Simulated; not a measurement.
Run report: Pt$_{12}$S, geometry relaxation (part 3 of 3)

Pt$_{12}$S (slab, 13 atoms in the cell); DFT PBE+D3(BJ), scalar-relativistic, plane waves, PAW, no spin polarisation; cutoff 420 eV, 6×6×1 k-mesh, Gaussian smearing of 0.1 eV. The structure derives from an entry of the Crystallography Open Database. The input holds or restrains some coordinates.

Geometry of the input (Å; fractional positions):
```
4.8115  0.0000  0.0000
-2.4058  4.1669  0.0000
0.0000  0.0000  25.8045
Pt 0.0000  0.3333  0.3294
Pt 0.3333  0.0000  0.3294
Pt 0.6667  0.6667  0.3294
Pt 0.3333  0.3333  0.4173
Pt 0.6667  0.0000  0.4173
Pt 0.0000  0.6667  0.4173
Pt 0.6667  0.3333  0.5049
Pt 0.0000  0.0000  0.5049
Pt 0.3333  0.6667  0.5049
Pt 0.0000  0.3333  0.5941
Pt 0.3333  0.0000  0.5941
Pt 0.6667  0.6667  0.5941
S  0.3333  0.6667  0.6638
```

Output, continued:
```
  k-point 2: bands = ["-93.3598", "-93.3471", "-93.3442", "-93.2401", "-93.2267", "-93.2236", "-93.2163", "-93.2074", "-93.1582", "-92.7740", "-92.7616", "-92.7588", "-47.9498", "-47.8643", "-47.8423", "-47.6666", "-47.6400", "-47.6141", "-47.5905", "-47.5743", "-47.5490", "-47.5251", "-47.4837", "-47.4627", "-47.4511", "-47.4425", "-47.4305", "-47.4179", "-47.4066", "-47.3981", "-47.3873", "-47.3744", "-47.3526", "-47.3482", "-47.3372", "-47.3167", "-47.3054", "-47.2995", "-47.2737", "-47.2442", "-47.1859", "-47.0490", "-47.0385", "-47.0354", "-46.9587", "-46.7691", "-46.7511", "-46.7474", "-9.1649", "-3.1619", "-2.0868", "-1.6014", "-1.3325", "-1.2048", "-1.0916", "-0.9840", "-0.8727", "-0.8000", "-0.7561", "-0.5326", "-0.4424", "-0.2934", "-0.1529", "0.1323", "0.1740", "0.2918", "0.4902", "0.6593", "0.6841", "0.8013", "0.8926", "0.9871", "1.1354", "1.1526", "1.2889", "1.3160", "1.4225", "1.4609", "1.7050", "1.8002", "1.8250", "1.8917", "2.0282", "2.1590", "2.2846", "2.3451", "2.4348", "2.4802", "2.6459", "2.7739", "2.8843", "2.9626", "3.1240", "3.1406", "3.3112", "3.3345", "3.4942", "3.6957", "3.7558", "3.8918", "3.9659", "4.1435", "4.2060", "4.3944", "4.6771", "4.8425", "4.8831", "4.9448", "5.0410", "5.0746", "5.3047", "5.3561", "5.5068", "5.7207", "6.1146", "6.3523", "6.7351", "7.2978", "7.7387", "7.9798", "8.5468", "8.8613", "8.9304", "9.8327", "10.1219", "11.0805", "11.2406", "11.3825", "11.4463", "11.7654", "12.2287", "12.3336", "12.8332", "12.9451"]
  k-point 6: bands = ["-93.3509", "-93.3509", "-93.3493", "-93.2303", "-93.2303", "-93.2299", "-93.2115", "-93.2115", "-93.1589", "-92.7648", "-92.7648", "-92.7648", "-47.9326", "-47.8590", "-47.8590", "-47.6024", "-47.6018", "-47.6018", "-47.5904", "-47.5752", "-47.5752", "-47.5508", "-47.5508", "-47.4773", "-47.4686", "-47.4686", "-47.4268", "-47.4100", "-47.3853", "-47.3853", "-47.3795", "-47.3617", "-47.3617", "-47.3396", "-47.3277", "-47.3277", "-47.3018", "-47.3018", "-47.2800", "-47.1798", "-47.1798", "-47.1792", "-46.9920", "-46.9918", "-46.9918", "-46.7560", "-46.7560", "-46.7559", "-9.1250", "-2.0226", "-2.0226", "-1.8364", "-1.4987", "-1.4987", "-1.4860", "-1.1064", "-1.0468", "-1.0468", "-0.6120", "-0.5617", "-0.5617", "-0.4150", "-0.4150", "-0.4124", "0.1690", "0.1690", "0.2434", "0.3198", "0.3198", "0.7936", "1.1922", "1.1922", "1.3948", "1.5186", "1.5186", "1.5643", "1.7620", "1.7620", "1.8420", "2.0725", "2.0725", "2.0865", "2.4327", "2.5008", "2.5008", "2.6812", "2.6812", "2.8750", "3.0989", "3.0989", "3.1315", "3.2843", "3.2843", "3.7047", "3.7047", "3.7700", "3.8972", "4.0470", "4.0470", "4.0730", "4.1943", "4.1943", "4.1987", "4.3293", "4.3293", "4.3855", "4.5135", "4.5135", "4.5451", "4.7344", "4.7344", "4.7488", "4.9551", "4.9551", "5.1801", "5.2321", "5.2321", "5.5215", "6.6567", "6.6567", "7.6674", "8.8429", "8.8429", "9.9168", "11.4905", "11.4905", "11.8223", "11.8682", "11.8682", "12.7254", "13.1101", "13.1101", "13.3142", "13.5525"]
--- Relaxed structure (5 steps of the walk, 5 accepted, 0 SCFs on fresh bases) ---
  F+E_penalty+E_count = -151183.54792785 eV   max|allowed force component| = 2.115e-2 eV/Å
  atoms:
    - { symbol: Pt, position: [-1.666672355682408e-11, 0.3333333333166666, 0.32939932499999997] }
    - { symbol: Pt, position: [0.33333333333333337, 1.6666581220538875e-11, 0.32939932499999997] }
    - { symbol: Pt, position: [0.6666666666833334, 0.6666666666666666, 0.32939932499999997] }
    - { symbol: Pt, position: [0.33333333333333337, 0.3333333333166666, 0.41729786709999994] }
    - { symbol: Pt, position: [0.6666666666833335, 1.6666571968680335e-11, 0.41729786709999994] }
    - { symbol: Pt, position: [-1.666666804567285e-11, 0.6666666666666665, 0.41729786709999994] }
    - { symbol: Pt, position: [0.6666666666666667, 0.33333333333333326, 0.5066886996597363] }
    - { symbol: Pt, position: [-2.846725704166031e-17, -9.607699251585603e-17, 0.5066886996597362] }
    - { symbol: Pt, position: [0.3333333333333333, 0.6666666666666666, 0.5039898288513559] }
    - { symbol: Pt, position: [-0.003470338368884107, 0.3298629949644492, 0.5965414194339288] }
    - { symbol: Pt, position: [0.3333333333333333, 0.0034703383688839805, 0.5965414194339288] }
    - { symbol: Pt, position: [0.6701370050355508, 0.6666666666666666, 0.5965414194339288] }
    - { symbol: S, position: [0.3333333333333333, 0.6666666666666666, 0.6584111992576979] }
```

Trajectory as extended XYZ (Å, eV, eV/Å), 5 frames, from step=1 to step=5:
```
13
Lattice="4.8115 0.0000 0.0000 -2.4058 4.1669 0.0000 0.0000 0.0000 25.8045" Properties=species:S:1:pos:R:3:forces:R:3 step=1 energy=-151183.30306
Pt   -0.8019    1.3890    8.5000   -0.0009  -0.0015  -0.2971
Pt    1.6038    0.0000    8.5000   -0.0009   0.0015  -0.2971
Pt    1.6038    2.7779    8.5000    0.0017   0.0000  -0.2971
Pt    0.8019    1.3890   10.7682    0.0167  -0.0289   0.2182
Pt    3.2077    0.0000   10.7682    0.0167   0.0289   0.2182
Pt   -1.6038    2.7779   10.7682   -0.0333   0.0000   0.2182
Pt    2.4058    1.3890   13.0283    0.0000   0.0000   0.2474
Pt    0.0000    0.0000   13.0283    0.0000   0.0000   0.2474
Pt    0.0000    2.7779   13.0283    0.0000   0.0000  -0.5468
Pt   -0.8019    1.3890   15.3294    0.1060   0.1836   0.7773
Pt    1.6038    0.0000   15.3294    0.1060  -0.1836   0.7773
Pt    1.6038    2.7779   15.3294   -0.2119   0.0000   0.7773
S     0.0000    2.7779   17.1294    0.0000   0.0000  -2.0436
13
Lattice="4.8115 0.0000 0.0000 -2.4058 4.1669 0.0000 0.0000 0.0000 25.8045" Properties=species:S:1:pos:R:3:forces:R:3 step=2 energy=-151183.51395
Pt   -0.8019    1.3890    8.5000   -0.0230  -0.0399  -0.3023
Pt    1.6038    0.0000    8.5000   -0.0230   0.0399  -0.3023
Pt    1.6038    2.7779    8.5000    0.0461   0.0000  -0.3023
Pt    0.8019    1.3890   10.7682    0.0936  -0.1621   0.3084
Pt    3.2077    0.0000   10.7682    0.0936   0.1621   0.3084
Pt   -1.6038    2.7779   10.7682   -0.1871   0.0000   0.3084
Pt    2.4058    1.3890   13.0863    0.0000   0.0000  -0.1262
Pt    0.0000    0.0000   13.0863    0.0000   0.0000  -0.1262
Pt    0.0000    2.7779   12.9830    0.0000   0.0000   0.2754
Pt   -0.8148    1.3666   15.3887    0.2201   0.3812   0.2593
Pt    1.5910    0.0223   15.3887    0.2201  -0.3812   0.2593
Pt    1.6296    2.7779   15.3887   -0.4402   0.0000   0.2593
S     0.0000    2.7779   17.0392    0.0000   0.0000  -0.8210
13
Lattice="4.8115 0.0000 0.0000 -2.4058 4.1669 0.0000 0.0000 0.0000 25.8045" Properties=species:S:1:pos:R:3:forces:R:3 step=3 energy=-151183.54206
Pt   -0.8019    1.3890    8.5000   -0.0192  -0.0333  -0.3049
Pt    1.6038    0.0000    8.5000   -0.0192   0.0333  -0.3049
Pt    1.6038    2.7779    8.5000    0.0385   0.0000  -0.3049
Pt    0.8019    1.3890   10.7682    0.0631  -0.1093   0.2927
Pt    3.2077    0.0000   10.7682    0.0631   0.1093   0.2927
Pt   -1.6038    2.7779   10.7682   -0.1262   0.0000   0.2927
Pt    2.4058    1.3890   13.0712    0.0000   0.0000  -0.0252
Pt    0.0000    0.0000   13.0712    0.0000   0.0000  -0.0252
Pt    0.0000    2.7779   13.0035    0.0000   0.0000  -0.0820
Pt   -0.8058    1.3823   15.3775   -0.1207  -0.2090  -0.0566
Pt    1.6000    0.0067   15.3775   -0.1207   0.2090  -0.0566
Pt    1.6115    2.7779   15.3775    0.2413   0.0000  -0.0566
S     0.0000    2.7779   16.9599    0.0000   0.0000   0.3393
13
Lattice="4.8115 0.0000 0.0000 -2.4058 4.1669 0.0000 0.0000 0.0000 25.8045" Properties=species:S:1:pos:R:3:forces:R:3 step=4 energy=-151183.54791
Pt   -0.8019    1.3890    8.5000   -0.0190  -0.0329  -0.3035
Pt    1.6038    0.0000    8.5000   -0.0190   0.0329  -0.3035
Pt    1.6038    2.7779    8.5000    0.0380   0.0000  -0.3035
Pt    0.8019    1.3890   10.7682    0.0646  -0.1119   0.3132
Pt    3.2077    0.0000   10.7682    0.0646   0.1119   0.3132
Pt   -1.6038    2.7779   10.7682   -0.1292   0.0000   0.3132
Pt    2.4058    1.3890   13.0749    0.0000   0.0000   0.0180
Pt    0.0000    0.0000   13.0749    0.0000   0.0000   0.0180
Pt    0.0000    2.7779   13.0052    0.0000   0.0000   0.0149
Pt   -0.8103    1.3745   15.3935    0.0073   0.0126  -0.0189
Pt    1.5955    0.0145   15.3935    0.0073  -0.0126  -0.0189
Pt    1.6205    2.7779   15.3935   -0.0145   0.0000  -0.0189
S     0.0000    2.7779   16.9900    0.0000   0.0000  -0.0205
13
Lattice="4.8115 0.0000 0.0000 -2.4058 4.1669 0.0000 0.0000 0.0000 25.8045" Properties=species:S:1:pos:R:3:forces:R:3 step=5 energy=-151183.54793
Pt   -0.8019    1.3890    8.5000   -0.0190  -0.0329  -0.3038
Pt    1.6038    0.0000    8.5000   -0.0190   0.0329  -0.3038
Pt    1.6038    2.7779    8.5000    0.0380   0.0000  -0.3038
Pt    0.8019    1.3890   10.7682    0.0646  -0.1119   0.3134
Pt    3.2077    0.0000   10.7682    0.0646   0.1119   0.3134
Pt   -1.6038    2.7779   10.7682   -0.1292   0.0000   0.3134
Pt    2.4058    1.3890   13.0749    0.0000   0.0000   0.0180
Pt    0.0000    0.0000   13.0749    0.0000   0.0000   0.0180
Pt    0.0000    2.7779   13.0052    0.0000   0.0000   0.0146
Pt   -0.8103    1.3745   15.3935    0.0075   0.0131  -0.0194
Pt    1.5955    0.0145   15.3935    0.0075  -0.0131  -0.0194
Pt    1.6205    2.7779   15.3935   -0.0151   0.0000  -0.0194
S     0.0000    2.7779   16.9900    0.0000   0.0000  -0.0212
```

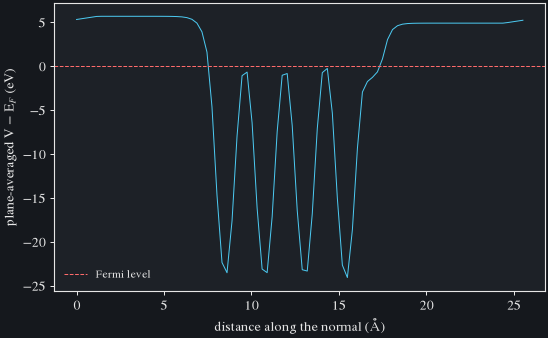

Plane average of the electrostatic potential energy of an electron across the cell, from the Fermi level. The vacuum level lies 4.89 eV above the Fermi level on the upper side and 5.67 eV on the lower.

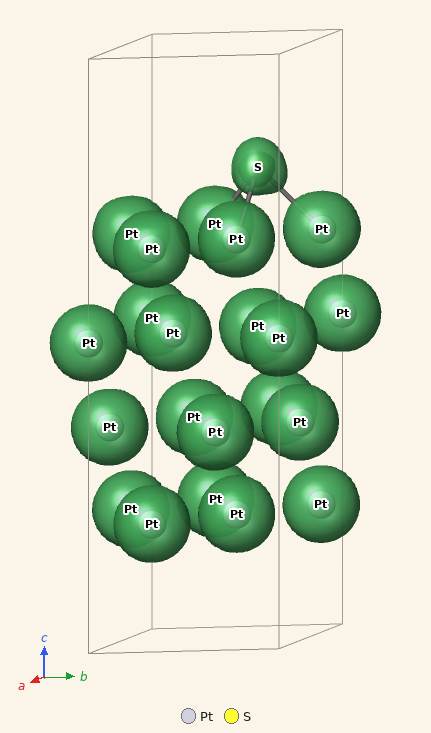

Isosurface of the valence pseudo-density at 1 e/Å³ (green), seen slightly off an axis. Sticks mark near contacts. At this value the density breaks into separate islands; it holds about 75 % of the electrons treated as valence (semicore included). It is pinched off along the Pt–S (2.27 Å) contacts. On the grid the lowest density along these lines, outside the cores, is 0.81 e/Å³ (Pt–S, 2.27 Å). The fields are those of the smooth PAW valence density.

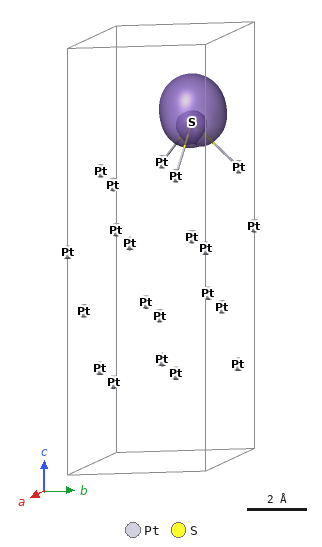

Isosurface of the ELF at 0.65 (purple), seen slightly off an axis. Only the valence region is drawn (cores and ρ < 0.01 e/Å³ removed). Sticks mark near contacts. Values along some short contacts: Pt–S (2.27 Å): the ELF is about 0.45 at the midpoint.

Timing: the PBE+D3(BJ) relaxation behind this (13 atoms in its input) took 53 s on 4 threads of Intel Xeon Platinum 8488C (Sapphire Rapids), with a peak memory of 1.7 GiB. Launch command: `dft run input.yaml --threads 4 --pin off --max-ram 10240MiB --backend cpu --events-out ev --progress --plain --runs-dir out`. The host was shared, so the time is rough. The program was a development build.
